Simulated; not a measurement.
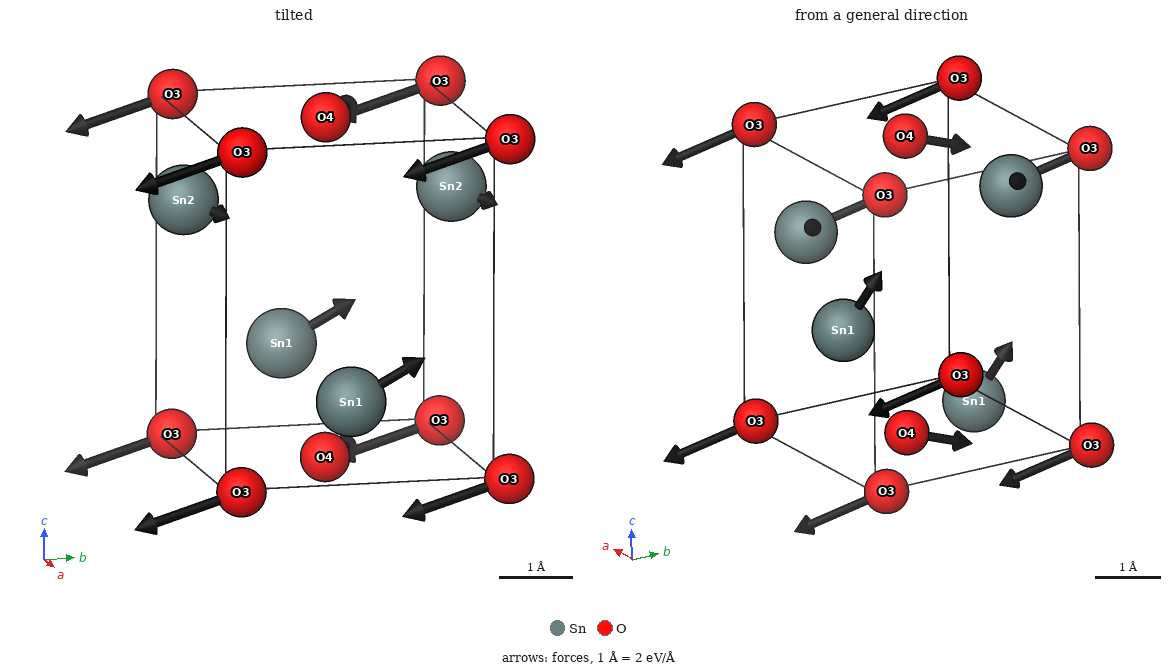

Spheres-only drawing of the structure, looking slightly off an axis and from a general direction. The wireframe shows the simulation cell. The arrows are the computed forces on the atoms.

System: SnO. The numbers come from DFT LDA, scalar-relativistic, plane waves, PAW, using an energy cutoff of 420 eV, a 10×10×8 k-point grid, Gaussian smearing of 0.03 eV, no spin polarisation.

Judging by the arrows, is the geometry relaxed?

Answer. No. The atoms still feel forces of up to about 2.6 eV/Å, far above a usual threshold of 0.01 to 0.03 eV/Å.

Name the atom under the greatest force.

Answer. O3, about 2.6 eV/Å.

The structure comes from a structure as deposited in the Crystallography Open Database. The cell was then strained or its atoms displaced on purpose. An electronic-structure calculation with the program was run on it.

Time and hardware: the LDA single point behind this (4 atoms in its input) took 27 s (wall time) on 2 threads of Arm Neoverse V2, with a peak memory of 0.81 GiB. The host was shared with other jobs. The program was a development build.
